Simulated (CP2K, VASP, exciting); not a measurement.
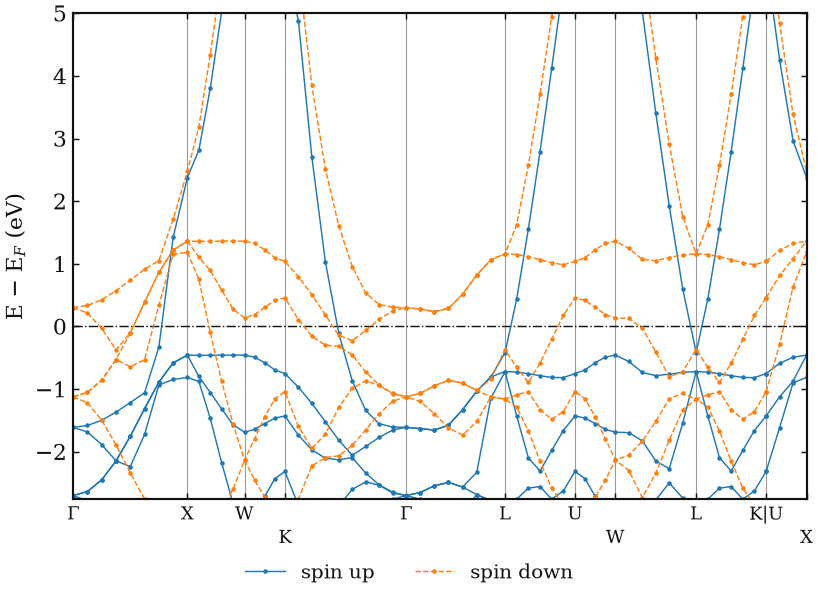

Band structure. Energies are counted from the Fermi level. The path has few k points, so lines between them are rough.

> Which of these calculations gave it?
A. CdI2-type PtSe₂, space group P-3m1, 3 atoms in the cell (a = 3.769 Å, c = 4.824 Å (hexagonal axes)); PBE
B. CsCl-type AuAl, space group Pm-3m (No. 221), 2 atoms in the cell (cubic a = 3.224 Å); r2SCAN
C. fcc Co, space group Fm-3m (No. 225), 1 atom in the primitive cell (cubic a = 3.513 Å); PBEsol
D. cubic perovskite-type KNbO₃, space group Pm-3m, 5 atoms in the cell (cubic a = 4.029 Å); PBE

C. A metal: bands cross the Fermi level along this path. At L the nearest levels lie 0.37 eV below and 1.16 eV above the Fermi level. A face-centred cubic lattice: the path Γ–X–W–K–Γ–L–U–W–L–K|U–X runs through the special points of its Brillouin zone.

Computed with exciting sodium: PBEsol, all-electron LAPW+lo, shipped species files, valence relativity iora*, collinear spin, ferromagnetic start, no spin-orbit coupling, 13×13×13 k mesh, Fermi-Dirac smearing of 0.1 eV.

The run ends ferromagnetic, with 1.63 μB a cell. This isn't the form of Co at room conditions, which is hcp. Bands are joined in order of energy, so crossings between the computed points show as kinks or gaps.

Wall times: r2SCAN band structure in CP2K (2 atoms), 82 s on one thread. Time covers all that its run computed. The hosts were shared, so the times are rough.
